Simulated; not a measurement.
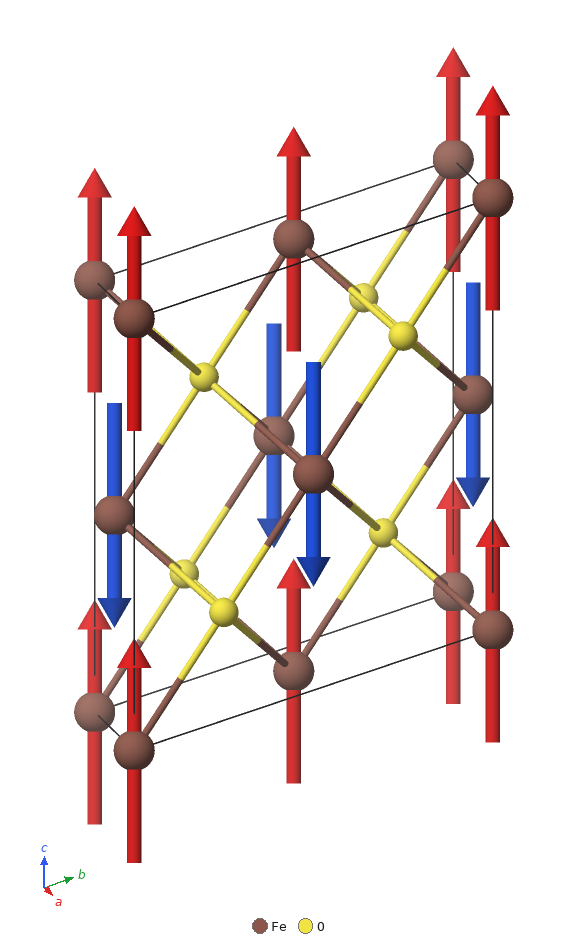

Ball-and-stick representation of a periodic structure, projected slightly off an axis. The edges of the simulation cell are marked. Arrows are the site magnetic moments above 0.25 μB (those induced on non-metal atoms are left out); longer means larger, and red and blue are up and down (without spin-orbit coupling the axis itself is arbitrary).

This is the state reached for FeO. Results below were computed with an electronic-structure code, DFT PBE, scalar-relativistic, plane waves, PAW; the settings were 420 eV cutoff, 12×8×8 k-points, Gaussian smearing of 0.1 eV, collinear spins.

How are the moments ordered?

Antiferromagnetic (within this cell). Site moments: 2 Fe +3.3 μB and 2 Fe −3.3 μB. The net spin moment of the whole cell is 0.0 μB.

It goes back to a structure listed in the Materials Project. What is shown is the relaxed result from DFT PBE, scalar-relativistic, plane waves, PAW.

Timing: the PBE cell relaxation behind this (8 atoms in its input) took 13 min on 2 threads of Arm Neoverse V1. The host was shared, so the time is rough. The program was a development build.
